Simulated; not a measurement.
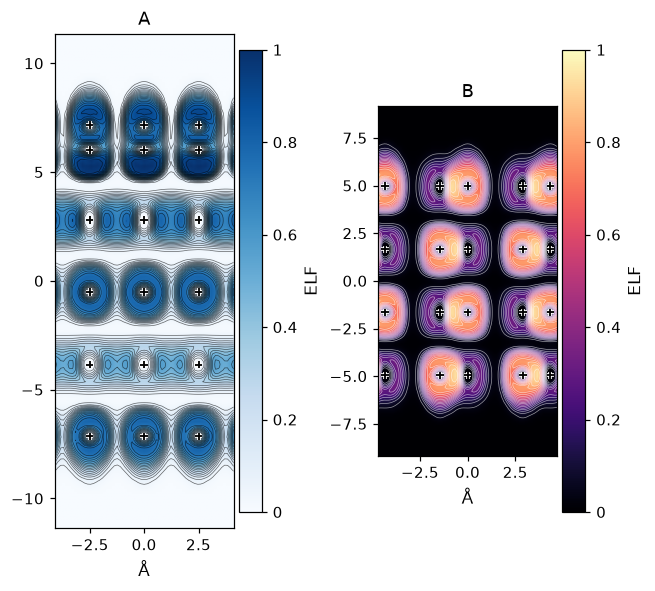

The electron localisation function of 2 systems, each on a plane through atoms (crosses mark nuclei in the plane).

Computed with DFT PBE+D3(BJ), scalar-relativistic, plane waves, PAW.

System 1: B4CN4O (slab), the (100) plane of the calculation cell, a cut from vacuum to vacuum. 

```
CELL_PARAMETERS angstrom
2.50644 0.00000 0.00000
-1.25322 2.17064 0.00000
0.00000 0.00000 30.07527
ATOMIC_POSITIONS crystal
B 0.66667 0.33333 0.28262
N 0.33333 0.66667 0.28262
B 0.33333 0.66667 0.39263
N 0.66667 0.33333 0.39263
B 0.63124 0.31562 0.50318
N 0.29792 0.64896 0.50317
B 0.26066 0.63033 0.61303
N 0.59409 0.29704 0.61298
C 0.23532 0.61766 0.72060
O 0.23539 0.61770 0.75829
```

System 2: BN (slab), the (110) plane of the calculation cell, a cut from vacuum to vacuum. 

```xyz
8
Lattice="2.5064 0.0000 0.0000 -1.2532 2.1706 0.0000 0.0000 0.0000 26.9253" Properties=species:S:1:pos:R:3 pbc="T T T"
B     1.2532    0.7235    8.5000
N     0.0000    1.4471    8.5000
B     0.0000    1.4471   11.8083
N     1.2532    0.7235   11.8083
B     1.2532    0.7235   15.1169
N     0.0000    1.4471   15.1169
B     0.0000    1.4471   18.4252
N     1.2532    0.7235   18.4252
```

**Match each panel to its system.**

Panel A is system 1, B4CN4O: the plane holds N, B, C and O. C–O (1.13 Å): the ELF peaks at about 0.85 between the atoms (inside overlapping PAW spheres, so only a guide): a short, multiple covalent bond. Panel B is system 2, BN: the plane holds B and N. B–N (1.45 Å): the ELF peaks at about 0.95 between the atoms; a shared but strongly polarised pair.

Time and hardware: of two timed runs behind this (PBE+D3(BJ) relaxation; inputs of 8 to 10 atoms), the shorter took 13 s of wall time and the longer 3.3 min, on 1 to 2 threads of Arm Neoverse V2 or Intel Xeon Platinum 8259CL (Skylake/Cascade Lake). Launch command of the longer: `dft run input.yaml --threads 2 --pin off --max-ram 5120MiB --backend cpu --events-out ev --progress --plain --runs-dir out`. The hosts were shared, and the program was a development build.
